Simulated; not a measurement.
K: several calculations on one system

**1. A change**

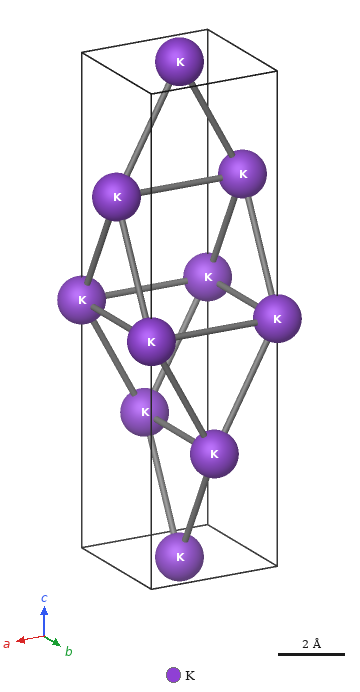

This is a symmetric starting cell of K. Style: ball-and-stick. Shown: the conventional cell (2 times the calculation's cell), from a free direction. Lengths and directions refer to the drawn axes.

These are results of an electronic-structure code, DFT PBEsol, scalar-relativistic, plane waves, PAW, not measurements. (plane-wave cutoff 420 eV; k-point mesh 12 × 12 × 12; occupations gaussian; smearing width 0.1 eV; no spin polarisation)

Change: The cell is strained by +3.8 % along b, +1.4 % along a, +0.3 % along c (volume +5.6 %) and atoms are displaced by 0.25 Å relative to the cell. No relaxation follows. The starting cell wasn't computed here and needn't be at equilibrium, so the pressure needn't be due to the change alone.

### What is the effect?

The pressure is −0.2 GPa (not all of it need come from the change, since the unchanged cell can be under pressure at this level too). The principal stresses (compression positive) are −0.2 GPa along b, −0.4 GPa along a, none along the third axis. The largest forces, 0.18 eV/Å, act on 2 K atoms of the calculation's cell. The forces point straight back along the displacements (cosine −1.00). Some distances before and after: K–K 4.589 → 4.214 to 5.060 Å, K–K 4.416 → 4.476 to 4.586 Å. The space group (tolerance 0.01 Å) goes from I4_1/amd (No. 141) to Imma (No. 74).

The changed structure in the same view:

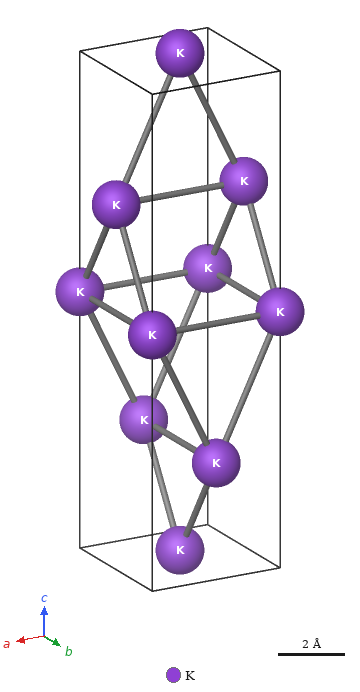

**2. A change**

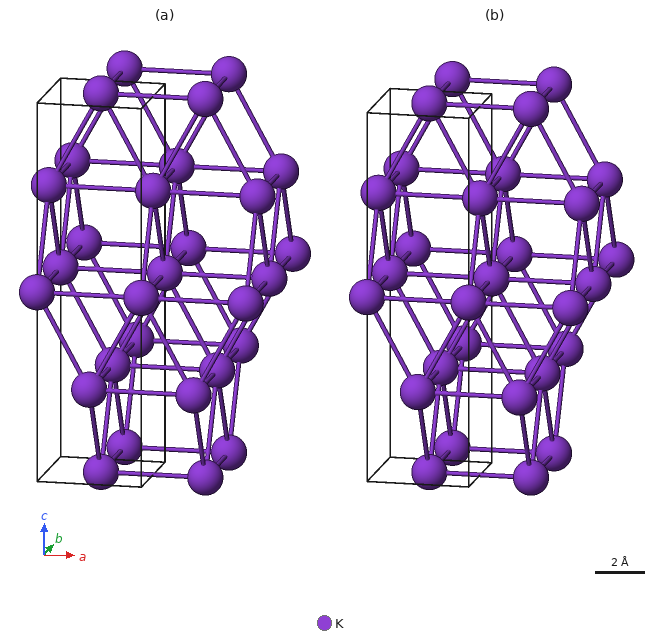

Left: a symmetric starting cell of K. Right: the same structure after one change, at the same scale. A ball-and-stick model of the conventional cell (2 times the calculation's cell), repeated 2 × 2 × 1 with one cell outlined, seen slightly off an axis. Lengths and directions refer to the drawn axes.

These are results of an electronic-structure code, DFT r2SCAN, scalar-relativistic, plane waves, PAW, not measurements. Set-up: plane-wave cutoff 500 eV; k-point mesh 14 × 14 × 14; occupations gaussian; smearing width 0.1 eV; no spin polarisation.

Question: What distinguishes the right structure from the left one?

Answer: All lengths are scaled by −2.6 % (volume −7.5 %), the atoms keeping their fractional coordinates. No relaxation follows. The starting cell wasn't computed here and needn't be at equilibrium, so the pressure needn't be due to the change alone.

Question: And its effect?

Answer: The pressure is 0.3 GPa (not all of it need come from the change, since the unchanged cell can be under pressure at this level too). All forces vanish by symmetry. Near-neighbour distances before and after: K–K 4.589 → 4.471 Å, K–K 4.416 → 4.303 Å. The space group stays I4_1/amd (No. 141).

**3. Distortion**

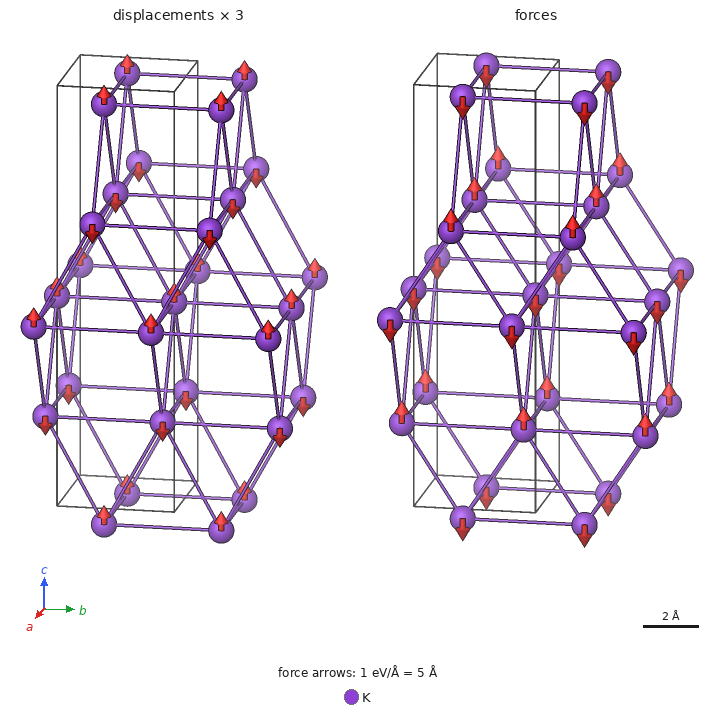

Left: a symmetric starting cell of K, with red arrows for the displacements applied to it (without the part that the change of the cell carries along). Right: the displaced structure with the computed forces. Besides, the cell is strained by +3.8 % along b, +1.4 % along a, +0.3 % along c (volume +5.6 %). A ball-and-stick model of the conventional cell (2 times the calculation's cell), repeated 2 × 2 × 1 with one cell outlined, seen slightly off an axis. Lengths and directions refer to the drawn axes.

These are results of DFT PBEsol, scalar-relativistic, plane waves, PAW, not measurements. Set-up: plane-wave cutoff 420 eV; k-point mesh 12 × 12 × 12; occupations gaussian; smearing width 0.1 eV; no spin polarisation.

Question: Where do the forces point?

Answer: Atoms are displaced by 0.25 Å relative to the cell. No relaxation follows. The starting cell wasn't computed here and needn't be at equilibrium, so the pressure needn't be due to the change alone. Among the bonded contacts that change: K–K 4.589 → 4.214 to 5.060 Å, K–K 4.416 → 4.476 to 4.586 Å. The space group (tolerance 0.01 Å) goes from I4_1/amd (No. 141) to Imma (No. 74). The pressure is −0.2 GPa (not all of it need come from the change, since the unchanged cell can be under pressure at this level too). The principal stresses (compression positive) are −0.2 GPa along b, −0.4 GPa along a, none along the third axis. The largest forces, 0.18 eV/Å, act on 2 K atoms of the calculation's cell. The forces point straight back along the displacements (cosine −1.00).

Wall-clock times with 2 atoms in the input: PBEsol single point, 15 s; r2SCAN single point, 25 s. They ran on one thread (processor not recorded). Launch command: `dft run input.yaml --threads 1 --pin off --max-ram 1331MiB --backend cpu --events-out ev --progress --plain --runs-dir out`. The times give a sense of scale, and aren't a controlled comparison. The program was a development build.
